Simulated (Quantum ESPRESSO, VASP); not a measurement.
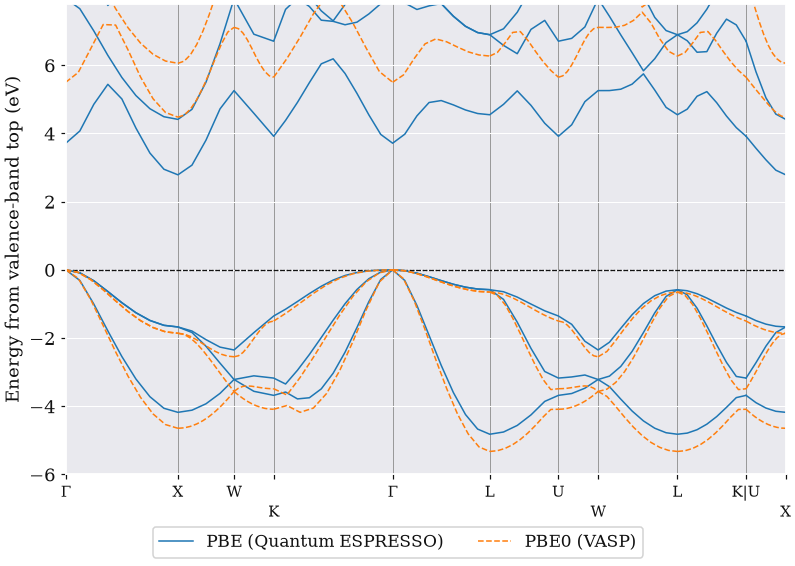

Band structures of rocksalt MgS, space group Fm-3m (No. 225), 2 atoms in the primitive cell (cubic a = 5.203 Å), by two methods on the same cell. Each is counted from its own valence-band top.

Question: What changes from one method to the other?

Answer: PBE (Quantum ESPRESSO) gives a gap of 2.79 eV along the path and PBE0 (VASP) gives a gap of 4.48 eV along the path.

Settings. PBE (Quantum ESPRESSO): PseudoDojo 0.4.1 SR PBE standard, no spin polarisation, no spin-orbit coupling, 9×9×9 k mesh, 1143 eV cutoff, Fermi-Dirac smearing of 0.05 eV (Quantum ESPRESSO 7.5). PBE0 (VASP): VASP PAW PBE potentials, release 64 (S, Mg), no spin polarisation, no spin-orbit coupling, 6×6×6 k mesh, 520 eV cutoff, Gaussian smearing of 0.02 eV (VASP).

The two runs differ in program as well. LDA, GGA and most meta-GGA functionals understate gaps. PBE0 (VASP): the PAW data sets were made with another functional.

Wall times: PBE band structure in Quantum ESPRESSO, 48 s on one thread of Arm Neoverse V2. The hosts were shared, so the times are rough.
